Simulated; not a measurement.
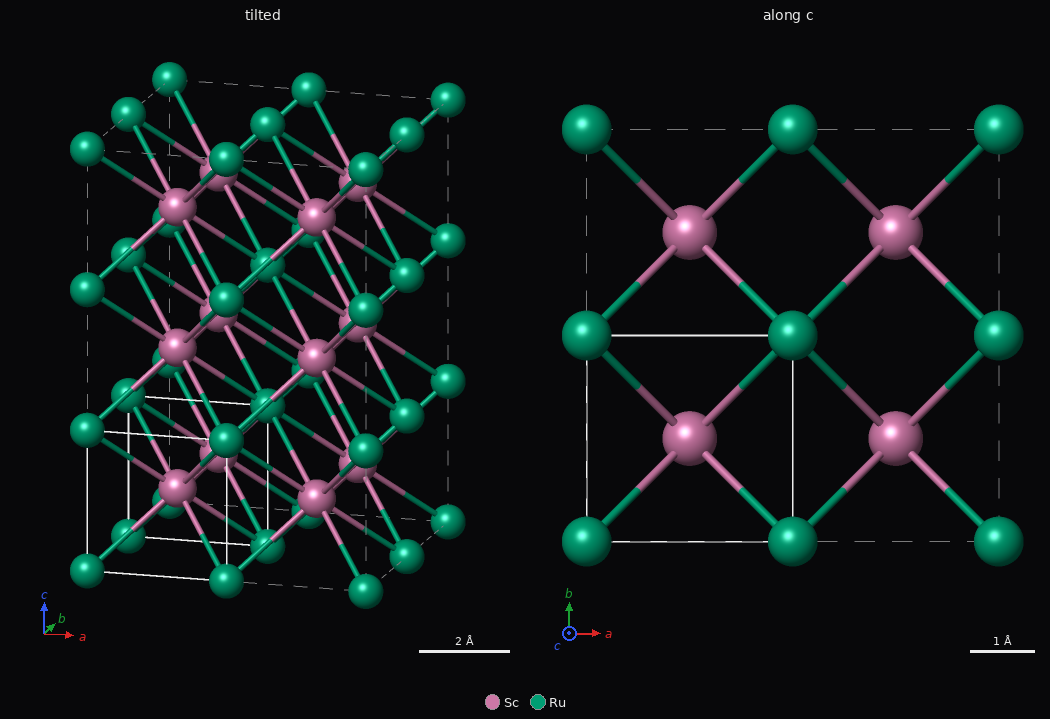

View slightly off an axis and along the c axis, drawn as a ball-and-stick model. The picture spans 2×2×3 cells, one conventional unit cell being drawn with solid lines. Cell: a = 3.251 Å, b = 3.251 Å, c = 3.251 Å, α = 90.00°, β = 90.00°, γ = 90.00°.

The material is ScRu. The lattice is primitive cubic and the space group Pm-3m (No. 221). The arrangement is known as caesium chloride (CsCl, B2) type. The cell has 2 atoms, namely 1 Sc, 1 Ru. Around each Sc lie eight Ru in a cubic arrangement at about 2.8 Å. Each Ru atom is coordinated by eight Sc in a cubic arrangement at about 2.8 Å. The bonds build a three-dimensional framework.

The initial geometry was a structure listed in the Materials Project. The cell was then strained or its atoms displaced on purpose. It was the input of a calculation with the program.

At this level of theory the cell isn't at rest (stretched, at -15 GPa), so its distances can differ from those at equilibrium, the more so the softer the solid.

Time and hardware: the run behind this (2 atoms in its input) needed 2.7 s of wall time on one thread (processor not recorded). The program was a development build.
